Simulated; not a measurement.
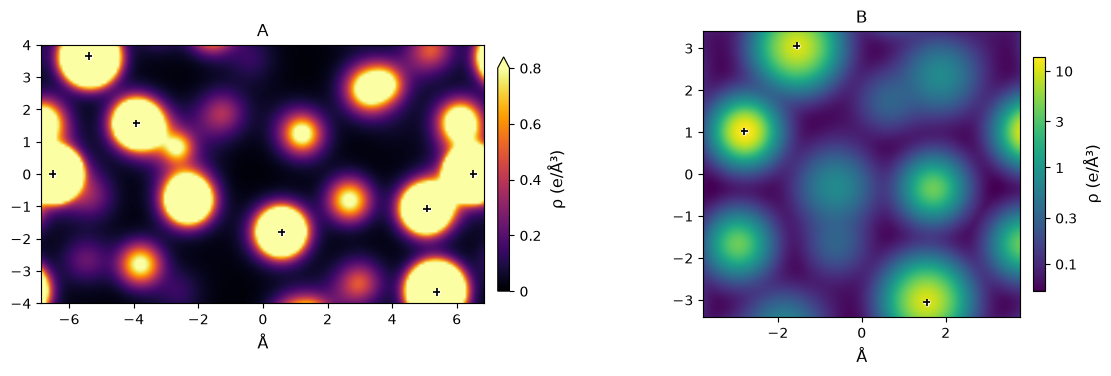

The valence electron density of 2 systems, each on a plane through atoms (crosses mark nuclei in the plane).

Method: DFT r2SCAN, scalar-relativistic, plane waves, PAW.

System 1: SrWO4, the (111) plane of the conventional cell. Space group I4₁/a.

```yaml
crystal:
  lattice:
    - [5.40425, 0.00000, 0.00000]
    - [0.00000, 5.40425, 0.00000]
    - [0.00000, 0.00000, 11.84082]
  atoms:
    - { symbol: Sr, position: [0.00000, 0.50000, 0.25000] }
    - { symbol: Sr, position: [0.50000, 0.00000, 0.75000] }
    - { symbol: Sr, position: [0.00000, 0.00000, 0.00000] }
    - { symbol: Sr, position: [0.50000, 0.50000, 0.50000] }
    - { symbol: W, position: [0.50000, 0.00000, 0.25000] }
    - { symbol: W, position: [0.00000, 0.50000, 0.75000] }
    - { symbol: W, position: [0.00000, 0.00000, 0.50000] }
    - { symbol: W, position: [0.50000, 0.50000, 0.00000] }
    - { symbol: O, position: [0.23572, 0.35648, 0.66652] }
    - { symbol: O, position: [0.73572, 0.85648, 0.16652] }
    - { symbol: O, position: [0.14352, 0.23572, 0.41652] }
    - { symbol: O, position: [0.64352, 0.73572, 0.91652] }
    - { symbol: O, position: [0.26428, 0.14352, 0.16652] }
    - { symbol: O, position: [0.76428, 0.64352, 0.66652] }
    - { symbol: O, position: [0.35648, 0.26428, 0.91652] }
    - { symbol: O, position: [0.85648, 0.76428, 0.41652] }
    - { symbol: O, position: [0.26428, 0.64352, 0.08348] }
    - { symbol: O, position: [0.76428, 0.14352, 0.58348] }
    - { symbol: O, position: [0.35648, 0.76428, 0.33348] }
    - { symbol: O, position: [0.85648, 0.26428, 0.83348] }
    - { symbol: O, position: [0.73572, 0.35648, 0.08348] }
    - { symbol: O, position: [0.23572, 0.85648, 0.58348] }
    - { symbol: O, position: [0.64352, 0.23572, 0.33348] }
    - { symbol: O, position: [0.14352, 0.73572, 0.83348] }
```

System 2: PbF2, the (111) plane of the conventional cell. Space group P6₃/mmc; a generated structure, not necessarily the stable one; computed pressure about 9 GPa in this cell.

```
Pb F
1.0
     4.13860    0.00000    0.00000
    -2.06930    3.58413    0.00000
     0.00000    0.00000    5.45718
Pb F
2 4
Direct
  0.33333 0.66667 0.25000
  0.66667 0.33333 0.75000
  0.00000 0.00000 0.00000
  0.00000 0.00000 0.50000
  0.33333 0.66667 0.75000
  0.66667 0.33333 0.25000
```

> Which map belongs to which system?

Panel A is system 1, SrWO4: the plane holds Sr, W and O. W–O (1.79 Å): ρ is about 1.6 e/Å³ halfway. Panel B is system 2, PbF2: the plane holds Pb and F. Pb–F (2.39 Å): the density is about 0.35 e/Å³ at the midpoint.

Wall times: r2SCAN single point (12 atoms), 11 s on 4 threads of Intel Xeon Platinum 8488C (Sapphire Rapids); r2SCAN cell relaxation (6 atoms), 27 s on 4 threads of Intel Xeon Platinum 8375C (Ice Lake). Launch command of the longer: `dft run input.yaml --threads 4 --pin off --max-ram 10240MiB --backend cpu --events-out ev --progress --plain --runs-dir out`. This isn't a like-for-like benchmark. The hosts were shared, and the program was a development build.
